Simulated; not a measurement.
**FeCo$_{3}$: a changed input and its effect**

System: FeCo$_{3}$ (4 atoms in the cell).
Method of the first run: DFT PBEsol, scalar-relativistic, plane waves, PAW, spin-polarised.

The structure derives from a Materials Project entry. Text and figures count atoms from 1; the logs count them from 0 in places.

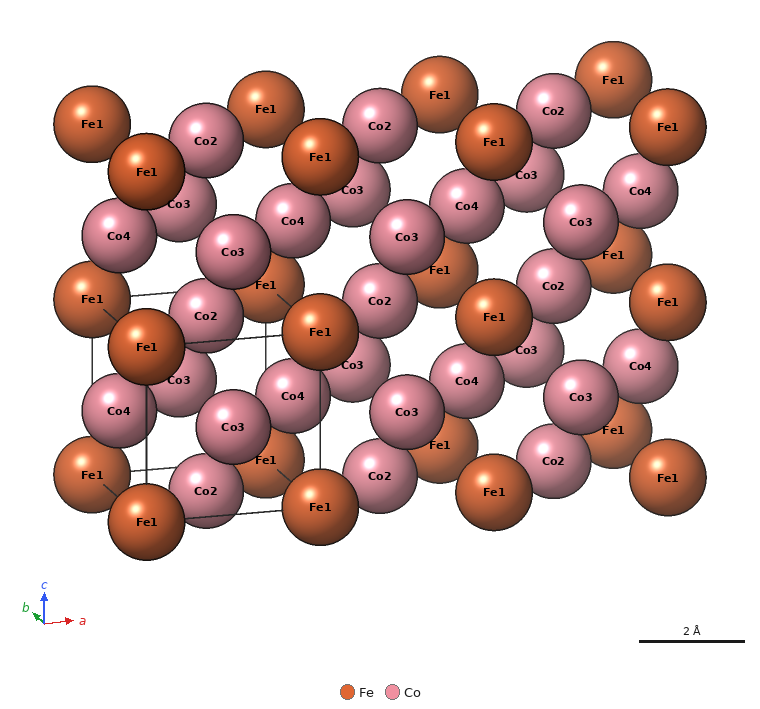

**Figure 1.** The structure (spheres-only view of the cell of the calculation, repeated 3 × 1 × 2, seen slightly off an axis; atoms are numbered from 1 in the order of the input).

## The input, the first run
```yaml
crystal:
  lattice:
    - [3.4876517781, 0.0, 0.0]
    - [0.0, 3.4876517781, 0.0]
    - [0.0, 0.0, 3.4876517781]
  atoms:
    - { symbol: Fe, position: [0.0, 0.0, 0.0], spin: 2.77 }
    - { symbol: Co, position: [0.5, 0.5, 0.0], spin: 1.78 }
    - { symbol: Co, position: [0.5, 0.0, 0.5], spin: 1.78 }
    - { symbol: Co, position: [0.0, 0.5, 0.5], spin: 1.78 }
basis:
  ecutwfc: 420
kpoints:
  mp_grid: { grid: [14, 14, 14] }
hamiltonian:
  xc: pbesol
scf:
  occupations: { method: gaussian, width: 0.15 }
output:
  forces: true
  stress: true
  eigenvalues: true
  populations: true
magnetization:
  spin_polarized: true
```

Command:
```bash
dft run input.yaml --threads 1 --pin off --max-ram 2560MiB --backend cpu --events-out ev --progress --plain --runs-dir out
```

Hardware: 1 thread of Arm Neoverse V1, 24 GiB of memory available, shared host.

## Output, shortened to warnings, some set-up lines, iterations and results (the first run)
```
Basis set: ecut = 420 eV, 799 PW (Γ), exchange–correlation on 48×48×48 points (8 copies of the dense FFT grid, shifted against one another)
Symmetry: 48 space group operations
k-points: 120 of 2744
Initial density: superposition of atomic densities (chi_scale 0.1, normalization cell)
[...]
SCF iter   1: F=—  HF=-19727.537495 eV  |F-HF|=—  |Δ(HF+E_count)|=         —  Δρ=1.14e-1 (↑1.14e-1 ↓6.75e-2)  dr2=7.11e0  dr2_m=6.31e-1  M=6.137 μB ∫|m|=6.305 μB  β_m=0.30  …
SCF iter   2: F=—  HF=-19724.986571 eV  |F-HF|=—  |Δ(HF+E_count)|=    2.55e0  Δρ=4.79e-2 (↑1.78e-2 ↓4.79e-2)  dr2=4.65e-1  dr2_m=3.64e-1  M=7.315 μB ∫|m|=7.547 μB  β_m=0.32  …
SCF iter   3: F=—  HF=-19725.853799 eV  |F-HF|=—  |Δ(HF+E_count)|=   8.67e-1  Δρ=2.69e-2 (↑2.69e-2 ↓2.63e-2)  dr2=4.75e-2  dr2_m=2.48e-1  M=7.389 μB ∫|m|=7.677 μB  β_m=0.61  …
SCF iter   4: F=—  HF=-19727.473004 eV  |F-HF|=—  |Δ(HF+E_count)|=    1.62e0  Δρ=2.19e-2 (↑2.19e-2 ↓7.30e-3)  dr2=1.35e-1  dr2_m=4.95e-2  M=7.314 μB ∫|m|=7.702 μB  β_m=0.80  …
SCF iter   5: F=—  HF=-19727.754886 eV  |F-HF|=—  |Δ(HF+E_count)|=   2.82e-1  Δρ=1.44e-2 (↑1.44e-2 ↓4.00e-3)  dr2=7.96e-2  dr2_m=1.48e-2  M=7.250 μB ∫|m|=7.683 μB  β_m=0.81  …
[... 5 lines ...]
SCF iter  11: F=—  HF=-19727.752336 eV  |F-HF|=—  |Δ(HF+E_count)|=   8.05e-5  Δρ=8.16e-5 (↑8.16e-5 ↓7.21e-5)  dr2=7.70e-6  dr2_m=6.24e-8  M=7.216 μB ∫|m|=7.666 μB  β_m=0.92  …
SCF iter  12: F=—  HF=-19727.752340 eV  |F-HF|=—  |Δ(HF+E_count)|=   3.31e-6  Δρ=3.15e-5 (↑2.12e-5 ↓3.15e-5)  dr2=5.58e-7  dr2_m=8.52e-8  M=7.217 μB ∫|m|=7.667 μB  β_m=0.96  …
SCF iter  13: F=—  HF=-19727.752340 eV  |F-HF|=—  |Δ(HF+E_count)|=   2.05e-7  Δρ=7.17e-6 (↑2.79e-6 ↓7.17e-6)  dr2=3.56e-8  dr2_m=2.05e-9  M=7.217 μB ∫|m|=7.667 μB  β_m=0.98  …
SCF iter  14: F=-19727.752340 eV  HF=-19727.752340 eV  |F-HF|=2.37e-9  |Δ(HF+E_count)|=   1.87e-9  Δρ=1.82e-6 (↑1.82e-6 ↓1.31e-6)  dr2=2.60e-9  dr2_m=3.20e-11  M=7.217 μB …
SCF 1 converged in 14 iterations: F = -19727.752340 eV  dr2 = 2.60e-9
SCF converged after 14 iterations
Magnetization: 7.2172 μB (37.1086 up, 29.8914 down)
Absolute magnetization: 7.6690 μB (∫|ρ↑−ρ↓|, with the PAW one-centre terms)
Spin contamination: 0.1052 ħ² per cell (⟨S²⟩ above its minimum at these occupations)
Per-site moments (μB) at R_I (Å): [(2.5200332866835473, 1.01728366686863), (1.6286142191605566, 1.01728366686863), (1.6286142191605555, 1.01728366686863), (1.6286142191605557, 1.01728366686863)]
Free energy (F): -19727.752340 eV
Harris-Foulkes:  -19727.752340 eV  (|F-HF|=2.37e-9)
Internal energy: -19727.704065 eV  (E = F + TS)
E sigma→0 (E₀):  -19727.728202 eV
Entropy (-TS):   -0.048275 eV (-12.069 meV/atom)
Fermi energy:    19.290902 eV
--- Per-component energies (eV) ---
  E_band       = -898.003554
  E_kinetic    = 1715.911605
  E_local      = -10387.424453  (includes V_loc(G=0)·N_el)
  E_nonlocal   = 1587.417745
  E_hartree    = 4356.178181
  E_xc         = -591.797930
  E_vxc        = -766.872937  (∫ρ·V_xc dr)
  E_paw        = -5783.285897  (= ΣΔE_a)
  E_vpaw       = -1759.387959  (= ΣTr[D̂ρ^β])
  E_aug_tail   = 0.001184  (compensation charges beyond the density's cutoff)
  E_ewald      = -10625.448958
  E_core_change = 0.744459  (= ΣΔE_core)
  E_smearing   = -0.048275  (= −TS)
  E_closure    = -0.000000  (closes the sum)
  Σ components = -19727.752340   (vs F -19727.752340, Δ=0.00e0)
--- Forces (eV/Å), atoms counted from 1 ---
  atom   1  Fe    -0.00000000    -0.00000000    -0.00000000
  atom   2  Co    -0.00000000    -0.00000000     0.00000000
  atom   3  Co     0.00000000    -0.00000000    -0.00000000
  atom   4  Co     0.00000000     0.00000000    -0.00000000
  max |Σ_I F_I| component: 1.51e-28 eV/Å
--- Stress (GPa, compression-positive) ---
        0.260329       0.000000       0.000000
       -0.000000       0.260329       0.000000
        0.000000       0.000000       0.260329
  P = ⅓ Tr σ = 0.2603 GPa (2.603 kbar)
--- Löwdin populations: 4 sites ---
  site symbol       q [e]    m [muB]
     0     Fe     15.8005     2.5724
     1     Co     16.7677     1.6249
     2     Co     16.7677     1.6249
     3     Co     16.7677     1.6249
  spilling = 0.013377 (of n_electrons = 67.000000)
```

For the second run the input was changed thus:
```diff
-  mp_grid: { grid: [14, 14, 14] }
+  mp_grid: { grid: [16, 16, 16] }
+  write_density: true
+  write_potential: true
+  elf: true
+  volumetric_format: npy
```

Predict how the results change.

The free energy of the second run is 0.02 meV per atom higher, which measures how much it depends on this numerical setting. The pressure goes from 0.26 to 0.10 GPa. The number of SCF iterations is the same. The irreducible k-points go from 120 to 165. On the same kind of shared host the second run took about 1.5 times as long.

## Output, shortened to warnings, some set-up lines, iterations and results (the second run)
```
Basis set: ecut = 420 eV, 799 PW (Γ), exchange–correlation on 48×48×48 points (8 copies of the dense FFT grid, shifted against one another)
Symmetry: 48 space group operations
k-points: 165 of 4096
Initial density: superposition of atomic densities (chi_scale 0.1, normalization cell)
[...]
SCF iter   1: F=—  HF=-19727.539979 eV  |F-HF|=—  |Δ(HF+E_count)|=         —  Δρ=1.14e-1 (↑1.14e-1 ↓6.71e-2)  dr2=7.12e0  dr2_m=6.44e-1  M=6.123 μB ∫|m|=6.291 μB  β_m=0.30  …
SCF iter   2: F=—  HF=-19724.991171 eV  |F-HF|=—  |Δ(HF+E_count)|=    2.55e0  Δρ=4.90e-2 (↑1.86e-2 ↓4.90e-2)  dr2=4.65e-1  dr2_m=3.90e-1  M=7.341 μB ∫|m|=7.572 μB  β_m=0.32  …
SCF iter   3: F=—  HF=-19725.843995 eV  |F-HF|=—  |Δ(HF+E_count)|=   8.53e-1  Δρ=2.77e-2 (↑2.77e-2 ↓2.73e-2)  dr2=4.86e-2  dr2_m=2.67e-1  M=7.421 μB ∫|m|=7.706 μB  β_m=0.61  …
SCF iter   4: F=—  HF=-19727.471441 eV  |F-HF|=—  |Δ(HF+E_count)|=    1.63e0  Δρ=2.12e-2 (↑2.12e-2 ↓7.36e-3)  dr2=1.36e-1  dr2_m=4.41e-2  M=7.313 μB ∫|m|=7.700 μB  β_m=0.81  …
SCF iter   5: F=—  HF=-19727.753171 eV  |F-HF|=—  |Δ(HF+E_count)|=   2.82e-1  Δρ=1.32e-2 (↑1.32e-2 ↓4.29e-3)  dr2=7.19e-2  dr2_m=1.14e-2  M=7.220 μB ∫|m|=7.656 μB  β_m=0.81  …
[... 5 lines ...]
SCF iter  11: F=—  HF=-19727.752275 eV  |F-HF|=—  |Δ(HF+E_count)|=   4.33e-5  Δρ=9.77e-5 (↑9.77e-5 ↓9.48e-5)  dr2=7.89e-6  dr2_m=4.48e-7  M=7.183 μB ∫|m|=7.636 μB  β_m=0.94  …
SCF iter  12: F=—  HF=-19727.752278 eV  |F-HF|=—  |Δ(HF+E_count)|=   3.05e-6  Δρ=1.96e-5 (↑1.35e-5 ↓1.96e-5)  dr2=3.46e-7  dr2_m=9.19e-9  M=7.184 μB ∫|m|=7.636 μB  β_m=0.97  …
SCF iter  13: F=—  HF=-19727.752278 eV  |F-HF|=—  |Δ(HF+E_count)|=   1.23e-7  Δρ=4.75e-6 (↑2.31e-6 ↓4.75e-6)  dr2=1.42e-8  dr2_m=1.42e-9  M=7.184 μB ∫|m|=7.637 μB  β_m=0.98  …
SCF iter  14: F=-19727.752278 eV  HF=-19727.752278 eV  |F-HF|=2.47e-8  |Δ(HF+E_count)|=   3.83e-9  Δρ=6.23e-6 (↑1.88e-6 ↓6.23e-6)  dr2=2.66e-8  dr2_m=2.53e-9  M=7.184 μB …
SCF 1 converged in 14 iterations: F = -19727.752278 eV  dr2 = 2.66e-8
SCF converged after 14 iterations
Magnetization: 7.1838 μB (37.0919 up, 29.9081 down)
Absolute magnetization: 7.6385 μB (∫|ρ↑−ρ↓|, with the PAW one-centre terms)
Spin contamination: 0.1049 ħ² per cell (⟨S²⟩ above its minimum at these occupations)
Per-site moments (μB) at R_I (Å): [(2.5130596537454455, 1.01728366686863), (1.6203195020646879, 1.01728366686863), (1.6203195020646872, 1.01728366686863), (1.6203195020646874, 1.01728366686863)]
Free energy (F): -19727.752278 eV
Harris-Foulkes:  -19727.752278 eV  (|F-HF|=2.47e-8)
Internal energy: -19727.702894 eV  (E = F + TS)
E sigma→0 (E₀):  -19727.727586 eV
Entropy (-TS):   -0.049385 eV (-12.346 meV/atom)
Fermi energy:    19.292767 eV
--- Per-component energies (eV) ---
  E_band       = -897.959801
  E_kinetic    = 1715.939180
  E_local      = -10387.491136  (includes V_loc(G=0)·N_el)
  E_nonlocal   = 1587.397135
  E_hartree    = 4356.225514
  E_xc         = -591.795817
  E_vxc        = -766.870342  (∫ρ·V_xc dr)
  E_paw        = -5783.274454  (= ΣΔE_a)
  E_vpaw       = -1759.387177  (= ΣTr[D̂ρ^β])
  E_aug_tail   = 0.001183  (compensation charges beyond the density's cutoff)
  E_ewald      = -10625.448958
  E_core_change = 0.744459  (= ΣΔE_core)
  E_smearing   = -0.049385  (= −TS)
  E_closure    = 0.000000  (closes the sum)
  Σ components = -19727.752278   (vs F -19727.752278, Δ=0.00e0)
--- Forces (eV/Å), atoms counted from 1 ---
  atom   1  Fe     0.00000000     0.00000000     0.00000000
  atom   2  Co    -0.00000000    -0.00000000     0.00000000
  atom   3  Co    -0.00000000    -0.00000000    -0.00000000
  atom   4  Co     0.00000000    -0.00000000     0.00000000
  max |Σ_I F_I| component: 1.99e-28 eV/Å
--- Stress (GPa, compression-positive) ---
        0.097643       0.000000       0.000000
        0.000000       0.097643       0.000000
        0.000000       0.000000       0.097643
  P = ⅓ Tr σ = 0.0976 GPa (0.976 kbar)
--- Löwdin populations: 4 sites ---
  site symbol       q [e]    m [muB]
     0     Fe     15.8005     2.5645
     1     Co     16.7679     1.6162
     2     Co     16.7679     1.6162
     3     Co     16.7679     1.6162
  spilling = 0.013371 (of n_electrons = 67.000000)
```

## The two runs side by side

```csv
quantity,the first run,the second run
outcome,converged,converged
free energy per atom (eV),−4931.9381,−4931.9381
"energy per atom, smearing taken to zero (eV)",−4931.9321,−4931.9319
gap on the mesh (eV),0.00,0.00
net moment of the cell (μB),7.22,7.18
absolute moment of the cell (μB),7.67,7.64
pressure (GPa),0.26,0.10
largest force (eV/Å),0.000,0.000
SCF iterations,14,14
irreducible k-points,120,165
plane waves at Γ,799,799
wall time (shared host),53 s,78 s
```
